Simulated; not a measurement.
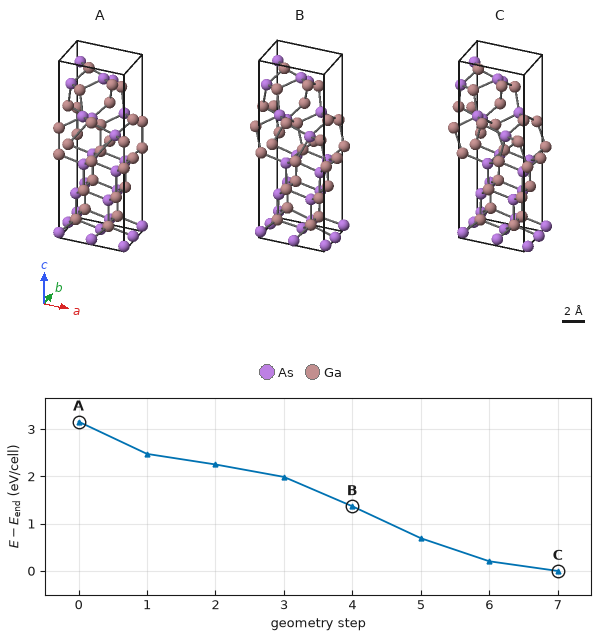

Frames of a relaxation of an interface cell of composition GaAs, marked on the history of the run. A ball-and-stick model of the cell of the calculation, seen slightly off an axis.

Case: film shifted by (0, 0) in the plane.

These are results of DFT PBEsol, scalar-relativistic, plane waves, PAW, not measurements.

Input
```yaml
crystal:
  lattice:
    - [8.0015536144, 0.0, 0.0]
    - [-4.0007768072, 6.9295486998, 0.0]
    - [0.0, 0.0, 16.6465002679]
  atoms:
    - { symbol: As, position: [0.5, 1.0, 0.0300363435] }
    - { symbol: As, position: [1.0, 1.0, 0.0300363435] }
    - { symbol: As, position: [0.5, 0.5, 0.0300363435] }
    - { symbol: As, position: [1.0, 0.5, 0.0300363435] }
    - { symbol: Ga, position: [0.1666666667, 0.8333333333, 0.0790950125] }
    - { symbol: Ga, position: [0.6666666667, 0.8333333333, 0.0790950125] }
    - { symbol: Ga, position: [0.1666666667, 0.3333333333, 0.0790950125] }
    - { symbol: Ga, position: [0.6666666667, 0.3333333333, 0.0790950125] }
    - { symbol: As, position: [0.6666666667, 1.3333333333, 0.2262710193] }
    - { symbol: As, position: [1.1666666667, 1.3333333333, 0.2262710193] }
    - { symbol: As, position: [0.6666666667, 0.8333333333, 0.2262710193] }
    - { symbol: As, position: [1.1666666667, 0.8333333333, 0.2262710193] }
    - { symbol: Ga, position: [0.3333333333, 1.1666666667, 0.2753296883] }
    - { symbol: Ga, position: [0.8333333333, 1.1666666667, 0.2753296883] }
    - { symbol: Ga, position: [0.3333333333, 0.6666666667, 0.2753296883] }
    - { symbol: Ga, position: [0.8333333333, 0.6666666667, 0.2753296883] }
    - { symbol: As, position: [0.8333333333, 1.6666666667, 0.4225056952] }
    - { symbol: As, position: [1.3333333333, 1.6666666667, 0.4225056952] }
    - { symbol: As, position: [0.8333333333, 1.1666666667, 0.4225056952] }
    - { symbol: As, position: [1.3333333333, 1.1666666667, 0.4225056952] }
    - { symbol: Ga, position: [0.5, 1.5, 0.4715643642] }
    - { symbol: Ga, position: [1.0, 1.5, 0.4715643642] }
    - { symbol: Ga, position: [0.5, 1.0, 0.4715643642] }
    - { symbol: Ga, position: [1.0, 1.0, 0.4715643642] }
    - { symbol: Ga, position: [1.0, 1.0, 0.6211453548] }
    - { symbol: Ga, position: [0.5, 0.5, 0.6211453548] }
    - { symbol: As, position: [0.315664726, 0.6843118518, 0.6217171633] }
    - { symbol: As, position: [0.815664726, 0.1843118518, 0.6217171633] }
    - { symbol: As, position: [0.8156735889, 0.6843207147, 0.6889895809] }
    - { symbol: As, position: [0.3156735889, 0.1843207147, 0.6889895809] }
    - { symbol: Ga, position: [0.9999854408, 0.4999854408, 0.6895613894] }
    - { symbol: Ga, position: [0.4999854408, 0.9999854408, 0.6895613894] }
    - { symbol: Ga, position: [0.7499531011, 0.7499531011, 0.8264567631] }
    - { symbol: Ga, position: [0.2499531011, 0.2499531011, 0.8264567631] }
    - { symbol: As, position: [0.0656178271, 0.4342649529, 0.8270285716] }
    - { symbol: As, position: [0.5656178271, -0.0657350471, 0.8270285716] }
    - { symbol: As, position: [0.56562669, 0.4342738158, 0.8943009893] }
    - { symbol: As, position: [0.06562669, -0.0657261842, 0.8943009893] }
    - { symbol: Ga, position: [0.7499385419, 0.2499385419, 0.8948727978] }
    - { symbol: Ga, position: [0.2499385419, 0.7499385419, 0.8948727978] }
basis:
  ecutwfc: 420
kpoints:
  mp_grid: { grid: [6, 6, 2] }
hamiltonian:
  xc: pbesol
scf:
  occupations: { method: gaussian, width: 0.05 }
output:
  forces: true
  stress: true
  eigenvalues: true
  populations: true
  write_density: true
  write_potential: true
  elf: true
  volumetric_format: npy
relax:
  adjacent_minimum: "off"
  f_tol: 0.02
  max_steps: 70
  cell: { fix: [a, b, gamma, alpha, beta], stress_tol: 0.15 }
```

Command:
```bash
dft run input.yaml --threads 8 --pin off --max-ram 20480MiB --backend cpu --events-out ev --progress --plain --runs-dir out
```

What happens along the run?

The run was cut off at its time limit before it had confirmed the relaxation, so the last structure need not be the relaxed one. The largest moves relative to the cell, 0.97 Å, are those of Ga39 and Ga40. Ga40 goes roughly along [−3 −2 0]. By element the largest moves are Ga 0.97 Å, As 0.95 Å. The volume changes by −0.1 %, with a = b unchanged at 8.002 Å, c 16.646 → 16.632 Å (−0.1 %). Some distances before and after: As1–Ga40 3.011 → 4.196 Å, Ga22–As27 3.328 → 2.506 Å, As1–Ga39 3.010 → 2.476 Å, As18–As27 3.325 → 3.652 Å. Among the angles between lasting bonds that change: As1–Ga39–As35 151.6° → 123.4°, Ga8–As4–Ga40 142.3° → 117.2°, Ga5–As4–Ga40 72.9° → 95.3°. After 7 geometry steps the energy has fallen by 3.160 eV per cell of the calculation. The largest force component goes from 0.79 to 0.049 eV/Å. The pressure goes from −0.61 to −1.10 GPa. From step 0 to 4: As atoms move most (0.63 Å), volume +0.2 %, energy −1.792 eV per cell of the calculation. From step 4 to 7: Ga atoms move most (0.59 Å), volume −0.3 %, energy −1.368 eV per cell of the calculation.

```csv
step,"E − E(0), meV/atom","largest force component, eV/Å","pressure, GPa","volume, Å³/atom"
0,0.00,0.7853,-0.61,23.075
1,-17.07,0.3290,-1.63,23.437
2,-22.66,0.2497,-1.49,23.232
3,-29.25,0.4355,-1.52,23.193
4,-44.79,0.4923,-1.43,23.119
5,-61.68,0.3168,-1.33,23.121
6,-73.89,0.1803,-1.21,23.095
7,-79.00,0.0487,-1.10,23.055
```

Cost: the PBEsol cell relaxation behind this (40 atoms in its input) was stopped at its time limit after 53 min of wall time on 8 threads of Intel Xeon Platinum 8488C (Sapphire Rapids), with a peak memory of 15 GiB. The host was shared, so the time is rough. The program was a development build.
